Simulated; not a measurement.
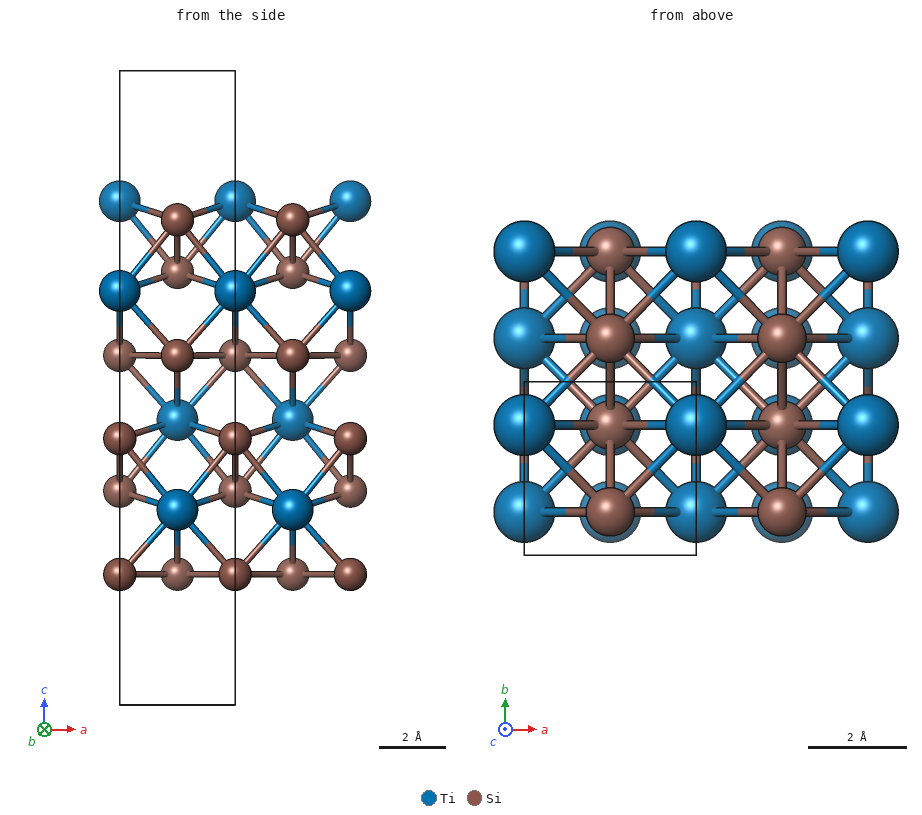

A ball-and-stick picture of a periodic slab, seen from the side and from above. The surface normal points up in side views; the box is the simulation cell. 2×2 cells are drawn in the plane, with atoms at the edges repeated.

The cell holds 4 Ti, 8 Si.

Question: What do the upper and lower surfaces expose?

Answer: The top face ends in Ti, the bottom face in Si. The faces differ, so the slab can carry a dipole.

Question: Read the thickness off the scale bar.

Answer: About 11 Å from the lowest to the highest atom, with about 8 Å of vacuum to the next image.

The starting point was a structure listed in the Materials Project. The crystal was then opened or pressed together across a cut. A calculation with the program used it as input.

At this level of theory the run's own cell isn't at rest (forces up to 1.2 eV/Å), so its distances can differ from those at equilibrium, the more so the softer the solid.

A run of the PBEsol single point behind this (12 atoms in its input) took 88 s of wall time on 2 threads of Arm Neoverse V2, with a peak memory of 1.4 GiB. The host was shared with other jobs. The program was a development build.
